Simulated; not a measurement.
Consider Ti3AlC2.

```yaml
crystal:
  lattice:
    - [3.06907, 0.00000, 0.00000]
    - [-1.53454, 2.65789, 0.00000]
    - [0.00000, 0.00000, 18.63169]
  atoms:
    - { symbol: Ti, position: [0.00000, 0.00000, 0.00000] }
    - { symbol: Ti, position: [0.00000, 0.00000, 0.50000] }
    - { symbol: Ti, position: [0.33333, 0.66667, 0.12710] }
    - { symbol: Ti, position: [0.66667, 0.33333, 0.62710] }
    - { symbol: Ti, position: [0.33333, 0.66667, 0.37290] }
    - { symbol: Ti, position: [0.66667, 0.33333, 0.87290] }
    - { symbol: Al, position: [0.00000, 0.00000, 0.25000] }
    - { symbol: Al, position: [0.00000, 0.00000, 0.75000] }
    - { symbol: C, position: [0.33333, 0.66667, 0.56942] }
    - { symbol: C, position: [0.66667, 0.33333, 0.06942] }
    - { symbol: C, position: [0.33333, 0.66667, 0.93058] }
    - { symbol: C, position: [0.66667, 0.33333, 0.43058] }
```

Space group P6₃/mmc; computed without spin polarisation.

Method: DFT r2SCAN, scalar-relativistic, plane waves, PAW.

> What will maps of the valence pseudo-density and electron localisation function show?

Ti–Al (2.90 Å): the density is about 0.2 e/Å³ at the midpoint; the ELF is about 0.50 at the midpoint.
Ti–C (2.19 Å): ρ is about 0.47 e/Å³ halfway; the ELF peaks at about 0.80 in the valence shell of C, 0.7 Å from its nucleus, and is about 0.25 at the midpoint.

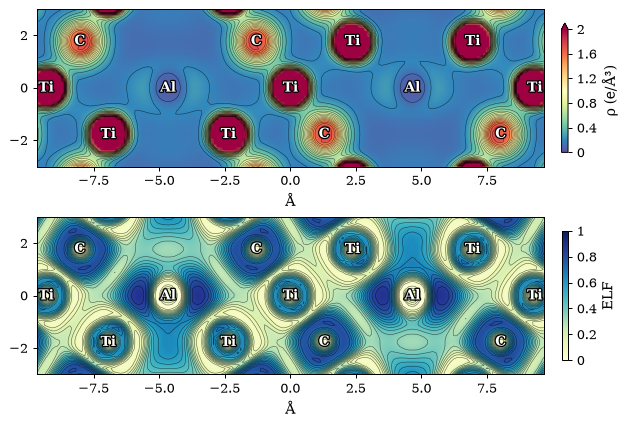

Computed valence pseudo-density and electron localisation function on the (110) plane of the conventional cell, in this order. 

Time and hardware: a run of the r2SCAN single point behind this (12 atoms in its input) took 1.9 min of wall time on 2 threads of Intel Xeon at 2.5 GHz (Skylake/Cascade Lake), with a peak memory of 1.3 GiB. Command: `dft run input.yaml --threads 2 --pin off --max-ram 5120MiB --backend cpu --events-out ev --progress --plain --runs-dir out`. The host was shared, so the time is rough. The program was a development build.
